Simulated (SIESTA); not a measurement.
**A series of single points on Ta**

System: Ta (Fm-3m, 1 atom in the cell).
Method: Kohn-Sham DFT of a periodic cell, LDA, PseudoDojo 0.4 standard, converted to PSML, no spin polarisation (SIESTA 5.4.2).

The 7 runs differ only in the geometry, by an even scaling of the cell at fixed fractional positions. The structure derives from an entry of the Crystallography Open Database.

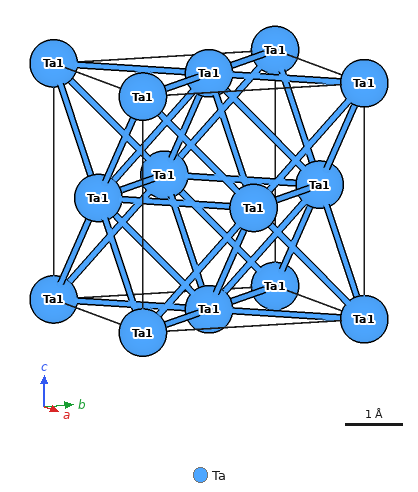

Figure 1. The structure of run 4 (ball-and-stick view of the cell 4 times as large as that of the calculation, set on its symmetry axes, seen slightly off an axis; atoms are numbered from 1 in the order of the input). An atom can appear more than once, as a periodic image.

**Input of run 4**
```
SystemName                      Ta
SystemLabel                     Ta
NumberOfSpecies                 1
NumberOfAtoms                   1
%block ChemicalSpeciesLabel
  1  73 Ta
%endblock ChemicalSpeciesLabel

LatticeConstant                 1.0 Ang
%block LatticeVectors
     0.0000000000     2.1100000000     2.1100000000
     2.1100000000     0.0000000000     2.1100000000
     2.1100000000     2.1100000000     0.0000000000
%endblock LatticeVectors
AtomicCoordinatesFormat         Fractional
%block AtomicCoordinatesAndAtomicSpecies
     0.0000000000     0.0000000000     0.0000000000  1  Ta
%endblock AtomicCoordinatesAndAtomicSpecies

%block kgrid.MonkhorstPack
   11   0   0  0.0
    0  11   0  0.0
    0   0  11  0.0
%endblock kgrid.MonkhorstPack
XC.Functional                   LDA
XC.Authors                      PW92
PAO.BasisSize                   DZP
PAO.EnergyShift                 0.003 Ry
Mesh.Cutoff                     800 Ry
OccupationFunction              FD
ElectronicTemperature           0.05 eV
MaxSCFIterations                120
SCF.MustConverge                false
SCF.Mixer.Method                Pulay
SCF.Mixer.Weight                0.25
SCF.Mixer.History               8
SCF.DM.Tolerance                5.0e-05
SCF.H.Tolerance                 1.0e-03 eV
WriteForces                     true
Charge.Mulliken                 end
BandLinesScale                  ReciprocalLatticeVectors
%block BandLines
    1    0.000000   0.000000   0.000000  \Gamma
   12    0.500000   0.000000   0.500000  X
    6    0.500000   0.250000   0.750000  W
    4    0.375000   0.375000   0.750000  K
   13    0.000000   0.000000   0.000000  \Gamma
   11    0.500000   0.500000   0.500000  L
    8    0.625000   0.250000   0.625000  U
    4    0.500000   0.250000   0.750000  W
    9    0.500000   0.500000   0.500000  L
    8    0.375000   0.375000   0.750000  K
    1    0.625000   0.250000   0.625000  U
    4    0.500000   0.000000   0.500000  X
%endblock BandLines
%block PAO.Basis
  Ta 5
  n=5 0 2
    3.138 0.000
  n=6 0 2
    7.656 0.000
  n=5 1 2
    3.782 0.000
  n=6 1 1
    7.656
  n=5 2 2
    7.124 0.000
%endblock PAO.Basis
```

Command:
```bash
siesta Ta.fdf > Ta.out 2>&1
```

Run 6 has the same physical settings and fractional positions; its lattice vectors (Å) are:
```
   0.000000    2.137766    2.137766
   2.137766    0.000000    2.137766
   2.137766    2.137766    0.000000
```

**Results, with one run withheld**

```csv
run,volume per atom (Å³),"free energy per atom, from the lowest run given (meV)",pressure (GPa)
1,17.661,0.00,2.12
2,18.036,0.42,−2.40
3,18.412,11.03,−6.52
4,18.788,30.93,−10.35
5,19.164,59.40,−13.86
6,19.539,?,?
7,19.915,139.12,−19.95
```

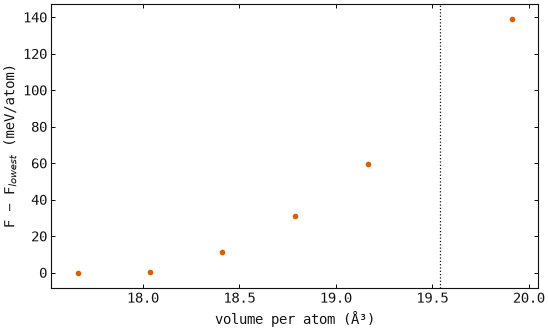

Figure 2. Free energy per atom of the runs given; the dotted line marks run 6.

Fit the runs given and predict run 6.

A cubic polynomial in V^(−2/3) (the Birch–Murnaghan form), fitted to the 6 runs given, misses them by at most 0.01 meV per atom. With x = V^(−2/3) − 0.14225 Å⁻², it reads F = 21.973 − 10908 x + 1.3047e+06 x² − 3.8794e+06 x³ (meV per atom). At run 6 it gives 95.62 meV per atom, and the run itself gives 95.70. The slope of the fit gives a pressure −dF/dV of −17.05 GPa there, and the run prints −17.04 GPa. The fit has its minimum at 17.832 Å³ per atom, where V d²F/dV² gives 215 GPa: the bulk modulus at this level, since symmetry fixes the shape and the positions.

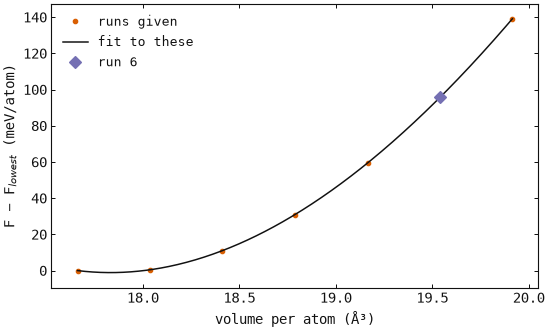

Figure 3. The fit and the withheld run.

**Some lines of the output (run 6)**
```
[...]
outcell: Cell volume (Ang**3)        :     19.5394
stepf: Fermi-Dirac step function
siesta: Etot    =     -1772.030944
siesta: FreeEng =     -1772.042105
        iscf     Eharris(eV)        E_KS(eV)     FreeEng(eV)     dDmax    Ef(eV) dHmax(eV)
siesta: E_KS(eV) =            -1772.4747
siesta: E_KS - E_eggbox =     -1772.4747
siesta: Etot    =     -1772.474688
siesta: FreeEng =     -1772.487168
siesta:         Fermi =      -4.571293
siesta: Cell volume =         19.539376 Ang**3
    Orbital volume contribution        =           1.249088 eV
```

Notes: Points of doubt noted for this run: mulliken charges mean little with such far-reaching orbitals. Spin–orbit coupling is left out, which matters for Ta. With a small basis of atomic orbitals these values can differ much from converged plane-wave results.

Wall times: LDA single point (6 runs), 45 to 55 s each; LDA band structure, 51 s. They ran on one thread of AMD EPYC 7R43 (Zen 3). Launch command of the longest: `siesta < Ta.fdf > Ta.out 2>&1`. Each time covers all that its run computed. The hosts were shared, so the times are rough.
